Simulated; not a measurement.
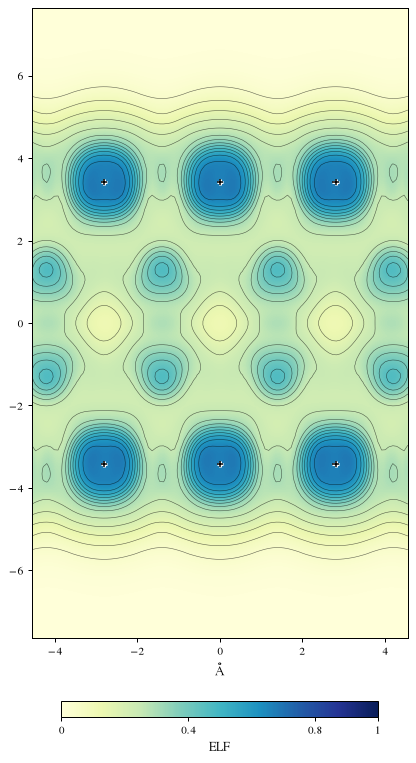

The electron localisation function on a plane through atoms (crosses mark nuclei in the plane).

Level of theory: DFT PBE, scalar-relativistic, plane waves, PAW.

Candidates:
A. Pt (slab), a = 2.81 Å, b = 2.81 Å, c = 23.88 Å, α = 90.00°, β = 90.00°, γ = 120.00°. 
B. Sr₄Ti₃O₁₀, a = 3.94 Å, b = 3.94 Å, c = 28.33 Å, α = 90.00°, β = 90.00°, γ = 90.00°. Space group I4/mmm; a cell that goes back to a database of computed crystals (as listed there, or changed since), not necessarily the ambient phase; computed without spin polarisation.

Which system is this?

Answer. Candidate A: Pt on the (11̄0) plane of the calculation cell, a cut from vacuum to vacuum, which holds Pt. Pt–Pt (2.81 Å): the ELF is about 0.30 at the midpoint; no shared electron pair shows on this line.

Timing: of two timed runs behind this (inputs of 4 to 17 atoms), the shorter needed 49 s of wall time and the longer 2.4 min, on 1 to 4 threads of Arm Neoverse V1. The hosts were shared with other jobs. The program was a development build.
